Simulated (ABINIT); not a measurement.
## Single-point calculation, with input and output: ZnSe (part 2 of 2)

The same run, continued: ZnSe (2 atoms in the cell); Kohn-Sham DFT of a periodic cell, PBEsol, PseudoDojo NC SR PBEsol v0.4.1 standard, no spin polarisation (ABINIT 10.8.3); cutoff 1170.09 eV, 6×6×6 k-mesh, fermi-dirac of 0.05 eV. The structure derives from an entry of the Crystallography Open Database.

Geometry of the input (Å; fractional positions):
```
0.0000  2.8166  2.8166
2.8166  0.0000  2.8166
2.8166  2.8166  0.0000
Se 0.7500  0.7500  0.7500
Zn 0.0000  0.0000  0.0000
```

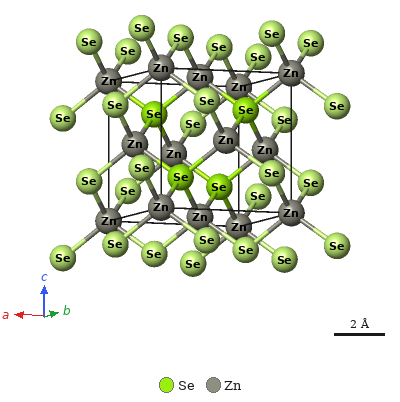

*The input geometry (ball-and-stick view of the cell 4 times as large as that of the calculation, set on its symmetry axes, seen at an oblique angle; neighbours outside the cell are drawn fainter).*

### Log, continued
```
 Mean square residual over all n,k,spin=   10.027E-08; max=  33.671E-06
   0.0000  0.0000  0.0000    1  4.44984E-16 kpt; spin; max resid(k); each band:
  3.07E-18 3.46E-18 3.46E-18 3.92E-18 5.22E-20 5.23E-20 5.22E-20 9.47E-21
  9.46E-21 4.73E-17 4.44E-16 4.39E-16 4.45E-16 1.43E-16 1.24E-16 4.38E-16
  4.37E-16 4.37E-16 4.79E-17 4.24E-17 4.25E-17 4.23E-17
   0.1667  0.0000  0.0000    1  4.92488E-16 kpt; spin; max resid(k); each band:
  3.79E-18 2.86E-18 3.47E-18 3.47E-18 4.94E-20 4.96E-20 4.96E-20 1.40E-20
  1.40E-20 5.94E-17 4.92E-16 4.35E-16 4.26E-16 1.27E-16 1.33E-16 4.65E-16
  4.07E-16 4.06E-16 9.31E-17 1.00E-16 6.12E-17 6.06E-17
   0.3333  0.0000  0.0000    1  6.04370E-16 kpt; spin; max resid(k); each band:
  3.83E-18 2.04E-18 3.22E-18 3.21E-18 4.53E-20 4.12E-20 4.12E-20 4.00E-20
  4.00E-20 8.61E-17 3.92E-16 3.90E-16 6.04E-16 1.06E-16 7.06E-17 5.53E-16
  3.47E-16 3.48E-16 1.10E-16 1.10E-16 1.11E-16 8.01E-17
   0.5000  0.0000  0.0000    1  3.91559E-16 kpt; spin; max resid(k); each band:
  3.49E-18 2.34E-18 3.08E-18 3.08E-18 2.51E-20 3.86E-20 3.87E-20 5.22E-20
  5.22E-20 1.12E-16 3.89E-16 3.92E-16 5.68E-17 7.97E-17 1.72E-16 7.86E-17
  3.14E-16 3.14E-16 1.29E-16 1.24E-16 1.24E-16 1.01E-16
   0.1667  0.1667  0.0000    1  1.06627E-14 kpt; spin; max resid(k); each band:
  3.86E-18 2.91E-18 3.90E-18 3.91E-18 3.82E-20 5.60E-20 5.60E-20 1.53E-20
  9.44E-21 6.41E-17 5.44E-16 4.11E-16 4.08E-16 1.06E-16 8.51E-17 4.97E-16
  3.77E-16 3.78E-16 1.19E-16 7.77E-17 1.07E-14 2.91E-16
   0.3333  0.1667  0.0000    1  7.27038E-16 kpt; spin; max resid(k); each band:
  4.03E-18 2.12E-18 3.42E-18 3.26E-18 3.47E-20 5.15E-20 5.06E-20 5.02E-20
  2.81E-20 8.55E-17 5.73E-16 3.59E-16 4.29E-16 1.39E-16 5.28E-17 5.60E-16
  3.49E-16 3.19E-16 1.38E-16 1.10E-16 1.25E-16 7.27E-16
   0.5000  0.1667  0.0000    1  4.32697E-16 kpt; spin; max resid(k); each band:
  4.03E-18 2.33E-18 2.95E-18 3.07E-18 3.26E-20 5.83E-20 4.12E-20 5.48E-20
  5.38E-20 1.15E-16 4.33E-16 3.51E-16 2.78E-16 5.40E-17 2.44E-16 3.80E-16
  3.45E-16 2.88E-16 1.52E-16 1.35E-16 1.26E-16 1.62E-16
  -0.3333  0.1667  0.0000    1  5.13539E-16 kpt; spin; max resid(k); each band:
  4.13E-18 1.88E-18 2.83E-18 3.19E-18 3.69E-20 5.67E-20 3.70E-20 5.08E-20
  4.61E-20 1.06E-16 4.09E-16 3.65E-16 4.79E-16 1.33E-16 1.60E-16 5.14E-16
  3.30E-16 3.23E-16 1.40E-16 1.22E-16 1.00E-16 1.38E-16
  -0.1667  0.1667  0.0000    1  5.39294E-16 kpt; spin; max resid(k); each band:
  4.09E-18 2.65E-18 2.95E-18 3.53E-18 3.87E-20 4.13E-20 5.38E-20 2.43E-20
  3.31E-20 7.62E-17 5.34E-16 3.97E-16 4.40E-16 1.51E-16 8.71E-17 5.39E-16
  3.34E-16 3.80E-16 1.10E-16 1.18E-16 5.82E-17 1.28E-16
   0.3333  0.3333  0.0000    1  3.36714E-05 kpt; spin; max resid(k); each band:
  4.39E-18 2.61E-18 1.73E-18 3.62E-18 7.87E-20 4.93E-20 4.36E-20 7.16E-20
  9.24E-21 1.01E-16 7.14E-16 2.76E-16 2.96E-16 2.22E-16 3.10E-17 6.31E-16
  2.49E-16 2.54E-16 1.25E-16 2.08E-16 3.37E-05 9.53E-17
   0.5000  0.3333  0.0000    1  6.72506E-14 kpt; spin; max resid(k); each band:
  4.09E-18 2.49E-18 2.67E-18 3.13E-18 4.76E-20 4.97E-20 4.42E-20 5.58E-20
  5.14E-20 1.27E-16 6.42E-16 2.61E-16 2.58E-16 3.60E-17 2.48E-16 5.42E-16
  2.47E-16 2.24E-16 1.75E-16 1.96E-16 5.24E-16 6.73E-14
  -0.3333  0.3333  0.0000    1  2.05433E-09 kpt; spin; max resid(k); each band:
  4.28E-18 1.98E-18 2.54E-18 3.63E-18 4.43E-20 7.89E-20 3.26E-20 5.77E-20
  6.74E-20 1.24E-16 4.86E-16 3.00E-16 1.56E-16 8.27E-17 2.76E-16 3.21E-16
  3.15E-16 2.67E-16 1.78E-16 1.48E-16 2.05E-09 1.09E-10
   0.5000  0.5000  0.0000    1  1.60742E-06 kpt; spin; max resid(k); each band:
  4.31E-18 2.47E-18 3.62E-18 1.95E-18 1.12E-19 3.36E-20 3.22E-20 4.99E-20
  8.97E-21 1.33E-16 7.42E-16 1.89E-16 2.01E-16 1.89E-17 2.66E-16 6.23E-16
  1.71E-16 1.73E-16 1.56E-16 2.50E-16 1.61E-06 7.56E-16
   0.5000  0.3333  0.1667    1  9.14954E-09 kpt; spin; max resid(k); each band:
  4.08E-18 1.96E-18 2.71E-18 3.84E-18 3.27E-20 5.45E-20 5.16E-20 5.72E-20
  3.20E-20 1.12E-16 5.30E-16 3.69E-16 3.60E-16 1.17E-16 2.02E-16 5.52E-16
  2.80E-16 3.01E-16 1.98E-16 1.09E-16 1.09E-16 9.15E-09
  -0.3333  0.3333  0.1667    1  4.27591E-09 kpt; spin; max resid(k); each band:
  4.21E-18 2.59E-18 2.66E-18 2.44E-18 1.96E-20 1.06E-19 3.99E-20 5.89E-20
  5.84E-20 1.31E-16 4.34E-16 3.34E-16 1.54E-16 1.29E-16 2.09E-16 2.86E-16
  3.28E-16 2.56E-16 1.96E-16 1.23E-16 1.64E-16 4.28E-09
  -0.3333  0.5000  0.1667    1  5.44264E-16 kpt; spin; max resid(k); each band:
  4.15E-18 2.74E-18 2.30E-18 2.14E-18 5.52E-20 5.64E-20 4.10E-20 5.65E-20
  4.82E-20 1.40E-16 5.44E-16 2.36E-16 2.12E-16 8.80E-17 1.87E-16 3.98E-16
  3.57E-16 9.43E-17 1.61E-16 2.07E-16 1.09E-16 1.39E-16
 reduced coordinates (array xred) for    2 atoms
       0.749999999988      0.749999999988      0.749999999988
      -0.000000000012     -0.000000000012     -0.000000000012
 rms dE/dt=  3.1195E-24; max dE/dt=  4.4116E-24; dE/dt below (all hartree)
    1       0.000000000000      0.000000000000      0.000000000000
    2      -0.000000000000     -0.000000000000      0.000000000000

 cartesian coordinates (angstrom) at end:
    1      4.22483105712727     4.22483105712727     4.22483105712727
    2     -0.00000000006591    -0.00000000006591    -0.00000000006591

 cartesian forces (hartree/bohr) at end:
    1      0.00000000000000     0.00000000000000    -0.00000000000000
    2     -0.00000000000000    -0.00000000000000     0.00000000000000
 frms,max,avg= 3.9678737E-25 6.2164634E-25   0.000E+00  0.000E+00  0.000E+00 h/b

 cartesian forces (eV/Angstrom) at end:
    1      0.00000000000000     0.00000000000000    -0.00000000000000
    2     -0.00000000000000    -0.00000000000000     0.00000000000000
 frms,max,avg= 2.0403627E-23 3.1966340E-23   0.000E+00  0.000E+00  0.000E+00 e/A
 length scales=  7.527173960700  7.527173960700  7.527173960700 bohr
              =  3.983208919803  3.983208919803  3.983208919803 angstroms
 Fermi (or HOMO) energy (hartree) =   0.15276   Average Vxc (hartree)=  -0.37456
 Eigenvalues (hartree) for nkpt=  16  k points:
 kpt#   1, nband= 22, wtk=  0.00463, kpt=  0.0000  0.0000  0.0000 (reduced coord)
  -4.46340   -2.78468   -2.78468   -2.78468   -1.59778   -1.59778   -1.59778   -1.59759
  -1.59759   -0.36372   -0.11429   -0.11429   -0.11429   -0.10004   -0.10004    0.12894
   0.12894    0.12894    0.17451    0.33999    0.33999    0.33999
      occupation numbers for kpt#   1
   2.00000    2.00000    2.00000    2.00000    2.00000    2.00000    2.00000    2.00000
   2.00000    2.00000    2.00000    2.00000    2.00000    2.00000    2.00000    2.00000
   2.00000    2.00000    0.00001    0.00000    0.00000    0.00000
 kpt#   2, nband= 22, wtk=  0.03704, kpt=  0.1667  0.0000  0.0000 (reduced coord)
  -4.46340   -2.78468   -2.78468   -2.78468   -1.59778   -1.59778   -1.59778   -1.59759
  -1.59759   -0.35703   -0.11383   -0.11327   -0.11327   -0.10011   -0.10011    0.05688
   0.11926    0.11926    0.22163    0.34239    0.35520    0.35520
      occupation numbers for kpt#   2
   2.00000    2.00000    2.00000    2.00000    2.00000    2.00000    2.00000    2.00000
   2.00000    2.00000    2.00000    2.00000    2.00000    2.00000    2.00000    2.00000
   2.00000    2.00000    0.00000    0.00000    0.00000    0.00000
 kpt#   3, nband= 22, wtk=  0.03704, kpt=  0.3333  0.0000  0.0000 (reduced coord)
  -4.46340   -2.78468   -2.78468   -2.78468   -1.59778   -1.59778   -1.59778   -1.59758
  -1.59758   -0.34195   -0.11156   -0.11156   -0.10833   -0.09980   -0.09980   -0.02407
   0.10297    0.10297    0.22541    0.36492    0.36492    0.40514
      occupation numbers for kpt#   3
   2.00000    2.00000    2.00000    2.00000    2.00000    2.00000    2.00000    2.00000
   2.00000    2.00000    2.00000    2.00000    2.00000    2.00000    2.00000    2.00000
   2.00000    2.00000    0.00000    0.00000    0.00000    0.00000
 kpt#   4, nband= 22, wtk=  0.01852, kpt=  0.5000  0.0000  0.0000 (reduced coord)
  -4.46340   -2.78468   -2.78468   -2.78468   -1.59778   -1.59778   -1.59778   -1.59758
  -1.59758   -0.33330   -0.11094   -0.11094   -0.09933   -0.09933   -0.09398   -0.06922
   0.09585    0.09585    0.22014    0.36103    0.36103    0.43938
      occupation numbers for kpt#   4
   2.00000    2.00000    2.00000    2.00000    2.00000    2.00000    2.00000    2.00000
   2.00000    2.00000    2.00000    2.00000    2.00000    2.00000    2.00000    2.00000
   2.00000    2.00000    0.00000    0.00000    0.00000    0.00000
 kpt#   5, nband= 22, wtk=  0.02778, kpt=  0.1667  0.1667  0.0000 (reduced coord)
  -4.46340   -2.78468   -2.78468   -2.78468   -1.59779   -1.59778   -1.59778   -1.59759
  -1.59758   -0.35479   -0.11494   -0.11229   -0.11229   -0.10077   -0.09957    0.05894
   0.10250    0.10250    0.24953    0.29684    0.38229    0.38229
      occupation numbers for kpt#   5
   2.00000    2.00000    2.00000    2.00000    2.00000    2.00000    2.00000    2.00000
   2.00000    2.00000    2.00000    2.00000    2.00000    2.00000    2.00000    2.00000
   2.00000    2.00000    0.00000    0.00000    0.00000    0.00000
 kpt#   6, nband= 22, wtk=  0.11111, kpt=  0.3333  0.1667  0.0000 (reduced coord)
  -4.46340   -2.78468   -2.78468   -2.78468   -1.59779   -1.59778   -1.59778   -1.59759
  -1.59758   -0.34237   -0.11333   -0.11025   -0.10958   -0.10052   -0.09918   -0.00114
   0.08001    0.08455    0.26580    0.31151    0.38204    0.40650
      occupation numbers for kpt#   6
   2.00000    2.00000    2.00000    2.00000    2.00000    2.00000    2.00000    2.00000
   2.00000    2.00000    2.00000    2.00000    2.00000    2.00000    2.00000    2.00000
   2.00000    2.00000    0.00000    0.00000    0.00000    0.00000
 kpt#   7, nband= 22, wtk=  0.11111, kpt=  0.5000  0.1667  0.0000 (reduced coord)
  -4.46340   -2.78468   -2.78468   -2.78468   -1.59778   -1.59778   -1.59777   -1.59758
  -1.59758   -0.33097   -0.11099   -0.10939   -0.10227   -0.09919   -0.09494   -0.05489
   0.05653    0.08115    0.26133    0.33758    0.39640    0.42119
      occupation numbers for kpt#   7
   2.00000    2.00000    2.00000    2.00000    2.00000    2.00000    2.00000    2.00000
   2.00000    2.00000    2.00000    2.00000    2.00000    2.00000    2.00000    2.00000
   2.00000    2.00000    0.00000    0.00000    0.00000    0.00000
 kpt#   8, nband= 22, wtk=  0.11111, kpt= -0.3333  0.1667  0.0000 (reduced coord)
  -4.46340   -2.78468   -2.78468   -2.78468   -1.59778   -1.59778   -1.59778   -1.59758
  -1.59758   -0.33389   -0.11072   -0.11010   -0.10347   -0.10019   -0.09804   -0.04036
   0.04980    0.09461    0.26631    0.34684    0.38456    0.41032
      occupation numbers for kpt#   8
   2.00000    2.00000    2.00000    2.00000    2.00000    2.00000    2.00000    2.00000
   2.00000    2.00000    2.00000    2.00000    2.00000    2.00000    2.00000    2.00000
   2.00000    2.00000    0.00000    0.00000    0.00000    0.00000
 kpt#   9, nband= 22, wtk=  0.05556, kpt= -0.1667  0.1667  0.0000 (reduced coord)
  -4.46340   -2.78468   -2.78468   -2.78468   -1.59778   -1.59778   -1.59778   -1.59759
  -1.59758   -0.34742   -0.11238   -0.11202   -0.11139   -0.10064   -0.09943    0.01614
   0.07331    0.11434    0.26058    0.33815    0.36663    0.37456
      occupation numbers for kpt#   9
   2.00000    2.00000    2.00000    2.00000    2.00000    2.00000    2.00000    2.00000
   2.00000    2.00000    2.00000    2.00000    2.00000    2.00000    2.00000    2.00000
   2.00000    2.00000    0.00000    0.00000    0.00000    0.00000
 kpt#  10, nband= 22, wtk=  0.02778, kpt=  0.3333  0.3333  0.0000 (reduced coord)
  -4.46340   -2.78468   -2.78468   -2.78468   -1.59779   -1.59777   -1.59777   -1.59759
  -1.59758   -0.33460   -0.11469   -0.10748   -0.10748   -0.10008   -0.09863   -0.01242
   0.06250    0.06250    0.24924    0.27052    0.45561    0.47060
      occupation numbers for kpt#  10
   2.00000    2.00000    2.00000    2.00000    2.00000    2.00000    2.00000    2.00000
   2.00000    2.00000    2.00000    2.00000    2.00000    2.00000    2.00000    2.00000
   2.00000    2.00000    0.00000    0.00000    0.00000    0.00000
 kpt#  11, nband= 22, wtk=  0.11111, kpt=  0.5000  0.3333  0.0000 (reduced coord)
  -4.46340   -2.78468   -2.78468   -2.78468   -1.59779   -1.59777   -1.59777   -1.59759
  -1.59758   -0.32583   -0.11232   -0.10613   -0.10486   -0.09868   -0.09427   -0.04163
   0.03072    0.05647    0.25170    0.29631    0.44337    0.47937
      occupation numbers for kpt#  11
   2.00000    2.00000    2.00000    2.00000    2.00000    2.00000    2.00000    2.00000
   2.00000    2.00000    2.00000    2.00000    2.00000    2.00000    2.00000    2.00000
   2.00000    2.00000    0.00000    0.00000    0.00000    0.00000
 kpt#  12, nband= 22, wtk=  0.05556, kpt= -0.3333  0.3333  0.0000 (reduced coord)
  -4.46340   -2.78468   -2.78468   -2.78468   -1.59778   -1.59778   -1.59777   -1.59759
  -1.59758   -0.32555   -0.11075   -0.10735   -0.10171   -0.09974   -0.09133   -0.04713
   0.00867    0.07080    0.26658    0.36138    0.43607    0.44139
      occupation numbers for kpt#  12
   2.00000    2.00000    2.00000    2.00000    2.00000    2.00000    2.00000    2.00000
   2.00000    2.00000    2.00000    2.00000    2.00000    2.00000    2.00000    2.00000
   2.00000    2.00000    0.00000    0.00000    0.00000    0.00000
 kpt#  13, nband= 22, wtk=  0.01389, kpt=  0.5000  0.5000  0.0000 (reduced coord)
  -4.46340   -2.78468   -2.78468   -2.78468   -1.59779   -1.59777   -1.59777   -1.59759
  -1.59758   -0.32296   -0.11383   -0.10452   -0.10452   -0.09816   -0.09329   -0.04969
   0.04554    0.04554    0.23208    0.25317    0.52309    0.54435
      occupation numbers for kpt#  13
   2.00000    2.00000    2.00000    2.00000    2.00000    2.00000    2.00000    2.00000
   2.00000    2.00000    2.00000    2.00000    2.00000    2.00000    2.00000    2.00000
   2.00000    2.00000    0.00000    0.00000    0.00000    0.00000
 kpt#  14, nband= 22, wtk=  0.11111, kpt=  0.5000  0.3333  0.1667 (reduced coord)
  -4.46340   -2.78468   -2.78468   -2.78468   -1.59778   -1.59778   -1.59777   -1.59759
  -1.59758   -0.33147   -0.11104   -0.10903   -0.10530   -0.09944   -0.09762   -0.02855
   0.03519    0.07050    0.30234    0.30813    0.36314    0.46407
      occupation numbers for kpt#  14
   2.00000    2.00000    2.00000    2.00000    2.00000    2.00000    2.00000    2.00000
   2.00000    2.00000    2.00000    2.00000    2.00000    2.00000    2.00000    2.00000
   2.00000    2.00000    0.00000    0.00000    0.00000    0.00000
 kpt#  15, nband= 22, wtk=  0.11111, kpt= -0.3333  0.3333  0.1667 (reduced coord)
  -4.46340   -2.78468   -2.78468   -2.78468   -1.59778   -1.59778   -1.59777   -1.59759
  -1.59758   -0.32555   -0.11015   -0.10788   -0.10148   -0.10033   -0.09072   -0.05007
   0.02067    0.05700    0.30436    0.32910    0.38993    0.45612
      occupation numbers for kpt#  15
   2.00000    2.00000    2.00000    2.00000    2.00000    2.00000    2.00000    2.00000
   2.00000    2.00000    2.00000    2.00000    2.00000    2.00000    2.00000    2.00000
   2.00000    2.00000    0.00000    0.00000    0.00000    0.00000
 kpt#  16, nband= 22, wtk=  0.05556, kpt= -0.3333  0.5000  0.1667 (reduced coord)
  -4.46340   -2.78468   -2.78468   -2.78468   -1.59779   -1.59777   -1.59777   -1.59759
  -1.59758   -0.32281   -0.11095   -0.10594   -0.10322   -0.09951   -0.08961   -0.04824
   0.02874    0.03093    0.28825    0.30506    0.43158    0.44321
      occupation numbers for kpt#  16
   2.00000    2.00000    2.00000    2.00000    2.00000    2.00000    2.00000    2.00000
   2.00000    2.00000    2.00000    2.00000    2.00000    2.00000    2.00000    2.00000
   2.00000    2.00000    0.00000    0.00000    0.00000    0.00000
 Total charge density [el/Bohr^3]
)     Maximum=    4.4107E+00  at reduced coord.    0.9583    0.9792    0.9792
)Next maximum=    4.4107E+00  at reduced coord.    0.9792    0.9583    0.9792
)     Minimum=    4.3218E-04  at reduced coord.    0.7500    0.7500    0.7500
)Next minimum=    2.0547E-03  at reduced coord.    0.2500    0.2500    0.2500
   Integrated=    3.6000E+01

--- !EnergyTerms
iteration_state     : {dtset: 1, }
comment             : Components of total free energy in Hartree
kinetic             :  1.70677117448325E+02
hartree             :  1.24120530520379E+02
xc                  : -4.62352521936611E+01
Ewald energy        : -1.65378023580882E+02
psp_core            :  6.65552793183888E+00
local_psp           : -3.19397183697020E+02
non_local_psp       : -1.00517951714654E+02
internal            : -3.30075235285674E+02
'-kT*entropy'       : -3.32021499678471E-09
total_energy        : -3.30075235288994E+02
total_energy_eV     : -8.98180471768188E+03
band_energy         : -4.31188743238460E+01
...

 Cartesian components of stress tensor (hartree/bohr^3)
  sigma(1 1)=  2.28475699E-07  sigma(3 2)=  0.00000000E+00
  sigma(2 2)=  2.28475699E-07  sigma(3 1)=  0.00000000E+00
  sigma(3 3)=  2.28475699E-07  sigma(2 1)=  0.00000000E+00

-Cartesian components of stress tensor (GPa)         [Pressure= -6.7220E-03 GPa]
- sigma(1 1)=  6.72198713E-03  sigma(3 2)=  0.00000000E+00
- sigma(2 2)=  6.72198713E-03  sigma(3 1)=  0.00000000E+00
- sigma(3 3)=  6.72198713E-03  sigma(2 1)=  0.00000000E+00

== END DATASET(S) ==============================================================
================================================================================

 -outvars: echo values of variables after computation  --------
            acell      7.5271739607E+00  7.5271739607E+00  7.5271739607E+00 Bohr
           etotal     -3.3007523529E+02
            fcart      2.0721544755E-25  2.0721544755E-25 -6.2164634265E-25
                      -2.0721544755E-25 -2.0721544755E-25  6.2164634265E-25
            rprim      0.0000000000E+00  7.0710678120E-01  7.0710678120E-01
                       7.0710678120E-01  0.0000000000E+00  7.0710678120E-01
                       7.0710678120E-01  7.0710678120E-01  0.0000000000E+00
           strten      2.2847569851E-07  2.2847569851E-07  2.2847569851E-07
                       0.0000000000E+00  0.0000000000E+00  0.0000000000E+00
           xangst      4.2248310571E+00  4.2248310571E+00  4.2248310571E+00
                      -6.5907688900E-11 -6.5908236125E-11 -6.5908236125E-11
             xred      7.4999999999E-01  7.4999999999E-01  7.4999999999E-01
                      -1.1700251878E-11 -1.1700057589E-11 -1.1700057589E-11
 Calculation completed.
```

### Results in brief

| quantity | value |
| --- | --- |
| outcome | converged |
| space group (tolerance 0.01 Å) | F-43m (216) |
| electrons treated | 36 |
| free energy | −8981.8047 eV |
| Fermi energy | 4.157 eV |
| gap on the k-point mesh | 1.24 eV |
| pressure | −0.01 GPa |
| largest force (length of the vector) | under 0.001 eV/Å |

Hardware used: 4 MPI ranks of AMD EPYC 7R13 (Zen 3). The host was shared with other jobs.
